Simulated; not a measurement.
## Sr₃InRhO₆: field-gradient calculation (part 1 of 2)

- system: Sr₃InRhO₆ (R-3c, 22 atoms in the cell)
- method: DFT, PBE, plane waves, PAW, no spin polarisation

The structure derives from a Materials Project entry. Figures and captions count atoms from 1; the log counts them from 0 in places.

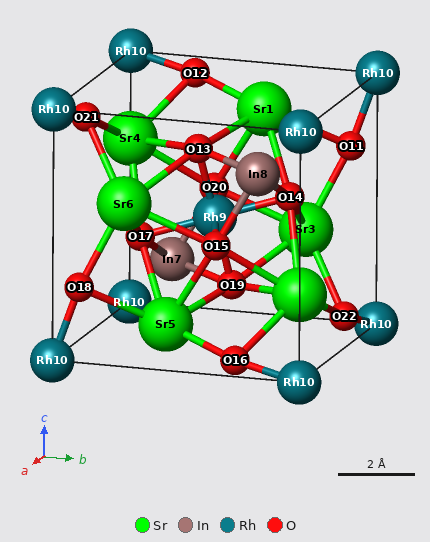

*The input geometry (ball-and-stick view of the cell of the calculation, seen slightly off an axis; atoms are numbered from 1 in the order of the input).*

### Summary

- outcome: converged
- space group (tolerance 0.01 Å): R-3c (167)
- electrons treated: 192
- free energy: −52092.6660 eV
- Fermi energy: 11.211 eV
- gap on the k-point mesh: 1.47 eV
- pressure: −1.27 GPa
- field gradient V_zz (10²¹ V/m²): Sr 4.09, Sr 4.09, Sr 4.09, Sr 4.09, Sr 4.09, Sr 4.09, In −8.61, In −8.61 (the first 8 of 22 sites)
- largest force (length of the vector): 0.156 eV/Å
- hardware: 1 thread of Intel Xeon (Granite Rapids), 192 GiB of memory available, shared host
- wall time: 59 s
- peak memory: 1 GiB

### Notes

Settings chosen away from the usual ones: scf.algorithm = "direct_min". The program warns: the field gradients leave out spin–orbit coupling.

### Input
```yaml
crystal:
  lattice:
    - [4.869578618, 2.811452526, 3.8620544543]
    - [-4.869578618, 2.811452526, 3.8620544543]
    - [0.0, -5.6229050519, 3.8620544543]
  atoms:
    - { symbol: Sr, position: [0.25, 0.61873, 0.88127] }
    - { symbol: Sr, position: [0.61873, 0.88127, 0.25] }
    - { symbol: Sr, position: [0.11873, 0.75, 0.38127] }
    - { symbol: Sr, position: [0.38127, 0.11873, 0.75] }
    - { symbol: Sr, position: [0.75, 0.38127, 0.11873] }
    - { symbol: Sr, position: [0.88127, 0.25, 0.61873] }
    - { symbol: In, position: [0.25, 0.25, 0.25] }
    - { symbol: In, position: [0.75, 0.75, 0.75] }
    - { symbol: Rh, position: [0.5, 0.5, 0.5] }
    - { symbol: Rh, position: [0.0, 0.0, 0.0] }
    - { symbol: O, position: [0.040225, 0.905556, 0.710181] }
    - { symbol: O, position: [0.094444, 0.289819, 0.959775] }
    - { symbol: O, position: [0.594444, 0.459775, 0.789819] }
    - { symbol: O, position: [0.459775, 0.789819, 0.594444] }
    - { symbol: O, position: [0.789819, 0.594444, 0.459775] }
    - { symbol: O, position: [0.905556, 0.710181, 0.040225] }
    - { symbol: O, position: [0.540225, 0.210181, 0.405556] }
    - { symbol: O, position: [0.959775, 0.094444, 0.289819] }
    - { symbol: O, position: [0.405556, 0.540225, 0.210181] }
    - { symbol: O, position: [0.210181, 0.405556, 0.540225] }
    - { symbol: O, position: [0.710181, 0.040225, 0.905556] }
    - { symbol: O, position: [0.289819, 0.959775, 0.094444] }
kpoints:
  mp_grid: { grid: [3, 3, 3] }
scf:
  occupations: { method: fermi_dirac, width: 0.02 }
  algorithm: direct_min
hamiltonian:
  xc: pbe
  pseudopotentials: { kind: paw }
output:
  forces: true
  stress: true
  populations: true
  efg:
    quadrupole_moments_barn: { Sr: 0.305, In: 0.772, O: -0.02558 }
    contact_densities: true
  write_density: true
  write_potential: true
  elf: true
  volumetric_format: npy
```

Run as:
```bash
dft run input.yaml --threads 1 --pin off --max-ram 2560MiB --backend cpu --events-out ev --progress --plain --runs-dir out
```

### Output
```
Sr, Rh, In: output.efg is read without spin–orbit coupling, which moves field gradients at and beside such atoms by some per cent and up to a factor of two; PAW files take it under magnetization.noncollinear and magnetization.spin_orbit
Engine: dft, x86_64-unknown-linux-gnu
Pseudopotentials: kind: paw
Pseudopotential: Sr, paw, valence charge 10, recommended cutoff 420 eV (normal), Sr.paw
Pseudopotential: In, paw, valence charge 13, recommended cutoff 420 eV (normal), In.paw
Pseudopotential: Rh, paw, valence charge 17, recommended cutoff 420 eV (normal), Rh.paw
Pseudopotential: O, paw, valence charge 6, recommended cutoff 420 eV (normal), O.paw
Functional definition: PBE
  parameter kappa = 0.804
  parameter beta = 0.06672455060314922
  exchange = pbe_x(kappa = kappa, mu = beta*pi^2/3)
  correlation = pbe_c(beta = beta)
Crystal: 22 atoms, lattice volume = 317.243 Å³
Basis set: ecut = 420 eV, 6211 PW (Γ), exchange–correlation on 96×96×96 points (8 copies of the dense FFT grid, shifted against one another)
Bands: 118, of which v1, the nominal top of the filled ones, is band 96 counted from 1 (95 counted from 0)
Symmetry: 12 space group operations
Space group: R-3c (ITA 167), of the structure as read, at distance tolerance 6.8e-5 Å
k-points: 6 of 27
Non-local potential: Sr, projectors of the file, l = 0: 3, l = 1: 2, l = 2: 2
Non-local potential: In, projectors of the file, l = 0: 2, l = 1: 2, l = 2: 2, l = 3: 2
Non-local potential: Rh, projectors of the file, l = 0: 3, l = 1: 2, l = 2: 2, l = 3: 1
Non-local potential: O, projectors of the file, l = 0: 2, l = 1: 2, l = 2: 1
PAW form: soft (Blöchl's): semilocal exchange-correlation on the pseudo side does not see the compensation charge
PAW one-centre angular grid: Sr, 110 points (default); XC on 64 Gauss nodes
PAW one-centre angular grid: In, 590 points (default); XC on 64 Gauss nodes
PAW one-centre angular grid: Rh, 590 points (default); XC on 64 Gauss nodes
PAW one-centre angular grid: O, 110 points (default); XC on 64 Gauss nodes
Initial density: superposition of atomic densities (neutral atoms: chi_scale 0, normalization atom), corrected by the library's trained network
Initial wavefunctions: pseudopotential atomic-orbital guess
Functional: x = pbe(κ = 0.804, μ = 0.2195149727645171), c = pbe(β = 0.06672455060314922)
SCF iter   1: F=—  HF=-52092.662323 eV  |F-HF|=—  |Δ(HF+E_count)|=         —  Δρ=3.15e-3  dr2=2.49e-2  ethr=1.77e-3  ⟨swp⟩=16.7  Hψ=3620  notcnv=1
preconditioner: auto → Resta (q_TF=auto, 2.509 Å⁻¹)  ε∞=4.7  [insulator: Δε(μ)=1.475 eV  Ē_g=13.928 eV  σ=0.020 eV  W_gap=1.00  n_scr=80 (ndim 8)  ℏωp=26.7 eV  f_vac=0.013  D(μ)=0.00/eV (n_scr^D=0)  ε∞_Penn≈4.7]
SCF iter   2: F=—  HF=-52092.667696 eV  |F-HF|=—  |Δ(HF+E_count)|=   5.37e-3  Δρ=1.46e-3  dr2=6.76e-3  ethr=1.29e-5  ⟨swp⟩=8.5  Hψ=2461  notcnv=0  defer=5
iter 3 solved again at ethr=8.11e-8 eV; its pass at ethr=3.52e-6 eV (dr2=1.56e-4 eV) is discarded
SCF iter   3: F=—  HF=-52092.666005 eV  |F-HF|=—  |Δ(HF+E_count)|=   1.69e-3  Δρ=2.95e-4  dr2=1.68e-4  ethr=8.11e-8  ⟨swp⟩=4.2  Hψ=3333  notcnv=0  defer=1
SCF iter   4: F=—  HF=-52092.665959 eV  |F-HF|=—  |Δ(HF+E_count)|=   4.61e-5  Δρ=4.52e-5  dr2=4.77e-6  ethr=8.11e-8  ⟨swp⟩=2.5  Hψ=1303  notcnv=0
SCF iter   5: F=-52092.665958 eV  HF=-52092.665958 eV  |F-HF|=1.37e-8  |Δ(HF+E_count)|=   1.02e-6  Δρ=3.51e-6  dr2=2.26e-8  ethr=2.48e-9  ⟨swp⟩=3.0  Hψ=1481  notcnv=0
SCF 1 converged in 5 iterations: F = -52092.665958 eV  dr2 = 2.26e-8
  Residual-converged pass: ⟨swp⟩=8.0  Hψ=4302  notcnv=0  max |occ|·‖R‖ = 8.1e-9 eV (tolerance 1.0e-8 eV)  dr2=2.35e-8  dr2_onsite=2.00e-9  max |Δocc| = 3.2e-21
  greatest PAW one-centre occupation: 1.000 electrons in one spin orbital (limit 2), on the Rh atom at site 9 (counted from 0), in its partial waves of l = 0
SCF converged after 5 iterations
Stability not checked: this state was not tested for a lower state beside it, because a direct minimisation reached the state, and no test of it is asked (direct_minimisation; see scf.lower_state_search)
Free energy (F): -52092.665958 eV
Harris-Foulkes:  -52092.665958 eV  (|F-HF|=1.37e-8)
Internal energy: -52092.665958 eV  (E = F + TS)
E sigma→0 (E₀):  -52092.665958 eV
Fermi energy:    11.210838 eV
--- Per-component energies (eV) ---
  E_band       = -764.919415
  E_kinetic    = 5209.181922
  E_local      = -15215.099531  (includes V_loc(G=0)·N_el)
  E_nonlocal   = 3238.873420
  E_hartree    = 5349.736973
  E_xc         = -2805.701837
  E_vxc        = -2866.522620  (∫ρ·V_xc dr)
  E_paw        = -33554.097923  (= ΣΔE_a)
  E_vpaw       = -1830.845935  (= ΣTr[D̂ρ^β])
  E_aug_tail   = 0.030420  (compensation charges beyond the density's cutoff)
  E_ewald      = -14315.589403
  E_smearing   = -0.000000  (= −TS)
  E_closure    = 0.000000  (closes the sum)
  Σ components = -52092.665958   (vs F -52092.665958, Δ=0.00e0)
--- Forces (eV/Å), atoms counted from 1 ---
  atom   1  Sr     0.00524568    -0.00908578     0.00000000
  atom   2  Sr    -0.01049135    -0.00000000     0.00000000
  atom   3  Sr    -0.00524568    -0.00908578     0.00000000
  atom   4  Sr     0.01049135     0.00000000    -0.00000000
  atom   5  Sr    -0.00524568     0.00908578    -0.00000000
  atom   6  Sr     0.00524568     0.00908578    -0.00000000
  atom   7  In     0.00000000     0.00000000    -0.00000000
  atom   8  In    -0.00000000    -0.00000000     0.00000000
  atom   9  Rh     0.00000000     0.00000000     0.00000000
  atom  10  Rh     0.00000000    -0.00000000     0.00000000
  atom  11  O     -0.05366501    -0.12405390     0.07765071
  atom  12  O      0.08060133    -0.10850221    -0.07765071
  atom  13  O     -0.05366501     0.12405390    -0.07765071
  atom  14  O      0.13426634    -0.01555169    -0.07765071
  atom  15  O     -0.08060133    -0.10850221    -0.07765071
  atom  16  O     -0.08060133     0.10850221     0.07765071
  atom  17  O     -0.13426634     0.01555169     0.07765071
  atom  18  O      0.05366501     0.12405390    -0.07765071
  atom  19  O      0.05366501    -0.12405390     0.07765071
  atom  20  O      0.08060133     0.10850221     0.07765071
  atom  21  O      0.13426634     0.01555169     0.07765071
  atom  22  O     -0.13426634    -0.01555169    -0.07765071
  max |Σ_I F_I| component: 8.33e-17 eV/Å
--- Stress (GPa, compression-positive) ---
       -1.382863      -0.000000      -0.000000
       -0.000000      -1.382863       0.000000
       -0.000000       0.000000      -1.054644
  P = ⅓ Tr σ = -1.2735 GPa (-12.735 kbar)
--- PAW observables at the nuclei: V_zz in 10²¹ V/m², potentials from the cell's mean, atoms counted from 1 ---
  atom   1  Sr V_zz =    +4.092157   η = 0.0644   by run symmetry: allowed   C_q = +30.1791 MHz
            electrostatic potential = -5512.725734 V   contact ρ = 401063.957027 e/Å³
  atom   2  Sr V_zz =    +4.092157   η = 0.0644   by run symmetry: allowed   C_q = +30.1791 MHz
            electrostatic potential = -5512.725734 V   contact ρ = 401063.957028 e/Å³
  atom   3  Sr V_zz =    +4.092157   η = 0.0644   by run symmetry: allowed   C_q = +30.1791 MHz
            electrostatic potential = -5512.725734 V   contact ρ = 401063.957027 e/Å³
  atom   4  Sr V_zz =    +4.092157   η = 0.0644   by run symmetry: allowed   C_q = +30.1791 MHz
            electrostatic potential = -5512.725734 V   contact ρ = 401063.957028 e/Å³
  atom   5  Sr V_zz =    +4.092157   η = 0.0644   by run symmetry: allowed   C_q = +30.1791 MHz
            electrostatic potential = -5512.725734 V   contact ρ = 401063.957027 e/Å³
  atom   6  Sr V_zz =    +4.092157   η = 0.0644   by run symmetry: allowed   C_q = +30.1791 MHz
            electrostatic potential = -5512.725734 V   contact ρ = 401063.957027 e/Å³
  atom   7  In V_zz =    -8.606862   η = 0.0000   by run symmetry: allowed   C_q = -160.6632 MHz
            electrostatic potential = -7940.218582 V   contact ρ = 1132943.385207 e/Å³
  atom   8  In V_zz =    -8.606862   η = 0.0000   by run symmetry: allowed   C_q = -160.6632 MHz
            electrostatic potential = -7940.218582 V   contact ρ = 1132943.385207 e/Å³
  atom   9  Rh V_zz =    +3.859271   η = 0.0000   by run symmetry: allowed
            electrostatic potential = -7017.705591 V   contact ρ = 789864.135583 e/Å³
  atom  10  Rh V_zz =    +3.859271   η = 0.0000   by run symmetry: allowed
            electrostatic potential = -7017.705591 V   contact ρ = 789864.135583 e/Å³
  atom  11  O  V_zz =    -6.554987   η = 0.8272   by run symmetry: allowed   C_q = +4.0544 MHz
            electrostatic potential = -626.624845 V   contact ρ = 2158.093416 e/Å³
  atom  12  O  V_zz =    -6.554987   η = 0.8272   by run symmetry: allowed   C_q = +4.0544 MHz
            electrostatic potential = -626.624845 V   contact ρ = 2158.093416 e/Å³
  atom  13  O  V_zz =    -6.554987   η = 0.8272   by run symmetry: allowed   C_q = +4.0544 MHz
            electrostatic potential = -626.624845 V   contact ρ = 2158.093416 e/Å³
  atom  14  O  V_zz =    -6.554987   η = 0.8272   by run symmetry: allowed   C_q = +4.0544 MHz
            electrostatic potential = -626.624845 V   contact ρ = 2158.093416 e/Å³
  atom  15  O  V_zz =    -6.554987   η = 0.8272   by run symmetry: allowed   C_q = +4.0544 MHz
            electrostatic potential = -626.624845 V   contact ρ = 2158.093416 e/Å³
  atom  16  O  V_zz =    -6.554987   η = 0.8272   by run symmetry: allowed   C_q = +4.0544 MHz
            electrostatic potential = -626.624845 V   contact ρ = 2158.093416 e/Å³
  atom  17  O  V_zz =    -6.554987   η = 0.8272   by run symmetry: allowed   C_q = +4.0544 MHz
            electrostatic potential = -626.624845 V   contact ρ = 2158.093416 e/Å³
  atom  18  O  V_zz =    -6.554987   η = 0.8272   by run symmetry: allowed   C_q = +4.0544 MHz
            electrostatic potential = -626.624845 V   contact ρ = 2158.093416 e/Å³
  atom  19  O  V_zz =    -6.554987   η = 0.8272   by run symmetry: allowed   C_q = +4.0544 MHz
            electrostatic potential = -626.624845 V   contact ρ = 2158.093416 e/Å³
  atom  20  O  V_zz =    -6.554987   η = 0.8272   by run symmetry: allowed   C_q = +4.0544 MHz
            electrostatic potential = -626.624845 V   contact ρ = 2158.093416 e/Å³
  atom  21  O  V_zz =    -6.554987   η = 0.8272   by run symmetry: allowed   C_q = +4.0544 MHz
            electrostatic potential = -626.624845 V   contact ρ = 2158.093416 e/Å³
  atom  22  O  V_zz =    -6.554987   η = 0.8272   by run symmetry: allowed   C_q = +4.0544 MHz
            electrostatic potential = -626.624845 V   contact ρ = 2158.093416 e/Å³
--- Band table (eV; the first three rows and the last of 6) ---
  k-point 0: bands = ["-67.8899", "-67.8899", "-35.9339", "-35.9335", "-35.7138", "-35.7138", "-35.7138", "-35.7138", "-23.2813", "-23.2310", "-23.2310", "-23.2017", "-23.2017", "-23.1844", "-7.7225", "-7.5583", "-7.5583", "-7.5564", "-7.4738", "-7.2658", "-7.2658", "-7.0708", "-7.0708", "-6.9593", "-6.8955", "-6.8955", "-5.4173", "-5.3799", "-5.3799", "-5.3431", "-5.3431", "-5.1852", "-5.1362", "-5.1210", "-5.1210", "-5.1044", "-5.0291", "-5.0291", "-4.9653", "-4.8301", "-4.8301", "-4.7279", "-4.7279", "-4.6551", "-3.2117", "-3.1942", "-3.1942", "-3.1901", "-3.1901", "-3.1603", "-2.9267", "-2.9267", "-2.8921", "-2.8921", "4.0112", "4.4127", "5.3339", "5.5824", "5.5824", "5.7584", "5.7780", "5.7780", "6.2194", "6.2194", "6.3389", "6.3389", "6.4688", "6.5567", "6.6454", "6.6454", "7.1118", "7.1118", "7.4941", "7.4941", "7.6218", "8.2001", "8.2001", "8.2686", "8.2772", "8.2852", "8.3233", "8.3742", "8.3742", "8.4440", "8.4440", "8.4600", "8.4600", "8.6909", "8.9161", "8.9161", "9.5555", "9.8299", "9.8299", "10.3477", "10.3719", "10.3719", "11.9281", "12.6568", "12.6568", "12.7290", "12.7290", "13.4117", "14.7458", "14.8712", "14.8712", "15.4072", "15.4072", "15.5799", "16.1857", "16.3292", "16.3292", "16.6795", "16.6795", "16.9135", "16.9158", "16.9158", "16.9748", "16.9748"]
```
